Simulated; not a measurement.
The calculation's input:

```
crystal:
  lattice:
    - [8.4954633485, 0.0, 0.0]
    - [-4.2477316742, 7.3572870767, 0.0]
    - [0.0, 0.0, 5.78132546]
  atoms:
    - { symbol: Zr, position: [0.25483397, 0.0, 0.25] }
    - { symbol: Zr, position: [0.25483397, 0.25483397, 0.75] }
    - { symbol: Zr, position: [0.0, 0.74516603, 0.75] }
    - { symbol: Zr, position: [0.0, 0.25483397, 0.25] }
    - { symbol: Zr, position: [0.74516603, 0.74516603, 0.25] }
    - { symbol: Zr, position: [0.74516603, 0.0, 0.75] }
    - { symbol: Zr, position: [0.33333333, 0.66666667, 0.0] }
    - { symbol: Zr, position: [0.66666667, 0.33333333, 0.5] }
    - { symbol: Zr, position: [0.66666667, 0.33333333, 0.0] }
    - { symbol: Zr, position: [0.33333333, 0.66666667, 0.5] }
    - { symbol: Sb, position: [0.61354407, 0.0, 0.25] }
    - { symbol: Sb, position: [0.61354407, 0.61354407, 0.75] }
    - { symbol: Sb, position: [0.0, 0.38645593, 0.75] }
    - { symbol: Sb, position: [0.0, 0.61354407, 0.25] }
    - { symbol: Sb, position: [0.38645593, 0.38645593, 0.25] }
    - { symbol: Sb, position: [0.38645593, 0.0, 0.75] }
basis:
  ecutwfc: 420
kpoints:
  mp_grid: { grid: [6, 6, 8] }
hamiltonian:
  xc: pbe
scf:
  occupations: { method: gaussian, width: 0.1 }
output:
  forces: true
  stress: true
  eigenvalues: true
  write_density: true
  write_potential: true
  elf: true
  volumetric_format: npy
relax:
  adjacent_minimum: "off"
  f_tol: 0.01
  max_steps: 80
  cell: { stress_tol: 0.05 }
```

Run with:

```sh
dft run input.yaml --threads 1 --pin off --max-ram 2560MiB --backend cpu --events-out ev --progress --plain --runs-dir out
```

Below, planes, directions and counts refer to the conventional cell (a = 8.50 Å, b = 8.50 Å, c = 5.79 Å, α = 90.00°, β = 90.00°, γ = 120.00°).

The fields are those of the relaxed geometry.

Space group P6₃/mcm; a cell that goes back to a database of computed crystals (as listed there, or changed since), not necessarily the ambient phase; started from the database_193 prototype, which need not be the ambient phase.

All numbers below come from DFT PBE, scalar-relativistic, plane waves, PAW.

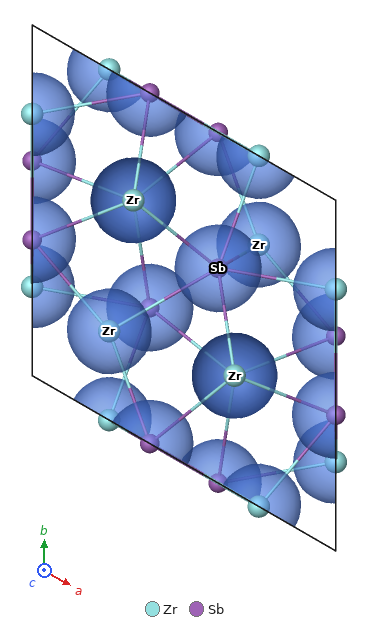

Zr$_{5}$Sb$_{3}$. Isosurface of the valence pseudo-density at 0.5 e/Å³ (blue), seen along the c axis. Sticks mark near contacts.

Question: How is the density connected at this value?

Answer: At this value the density breaks into separate islands; it holds about 70 % of the electrons treated as valence (semicore included). It bridges none of the near contacts. It is pinched off along the shortest Zr–Zr (2.89 Å), Zr–Sb (2.90 Å), Zr–Sb (3.01 Å) and Zr–Sb (3.05 Å) contacts. On the grid the lowest density along these lines, outside the cores, is 0.31 e/Å³ (Zr–Zr, 2.89 Å), 0.26 e/Å³ (Zr–Sb, 2.90 Å), 0.22 e/Å³ (Zr–Sb, 3.01 Å) and 0.21 e/Å³ (Zr–Sb, 3.05 Å).

The PBE cell relaxation behind this (16 atoms in its input) took 5.5 min (wall time) on one thread of Intel Xeon 6975P-C (Granite Rapids), with a peak memory of 1.4 GiB. The host was shared with other jobs. The program was a development build.
